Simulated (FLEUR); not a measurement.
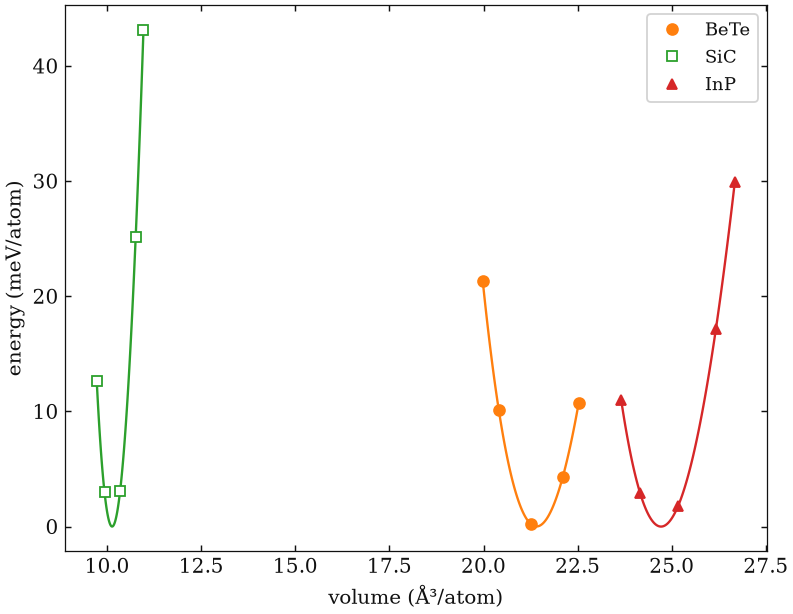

The figure shows the energy against volume, with one curve for each compound, for BeTe, InP and SiC (all in space group F-43m (No. 216)).

Calculation (FLEUR MaX-R8.1 (later development tree)): all-electron LAPW DFT, no spin polarisation; energies at scaled volumes of the given cell, shape and fractions fixed, counted from the fit's minimum, third-order Birch-Murnaghan fit. Level: LDA.

| setting | value |
| --- | --- |
| occupations | Fermi–Dirac |
| smearing width | 0.05 eV |
| potentials | all electron |

Settings that differ: BeTe: k mesh 8×8×8; SiC: k mesh 10×10×10; InP: k mesh 8×8×8.

> Order the curves by fitted equilibrium volume, smallest first.

SiC 10.134, BeTe 21.407, InP 24.716 Å³/atom.

> Order the curves by fitted bulk modulus, smallest first.

BeTe 63.8, InP 71.4, SiC 229.7 GPa.
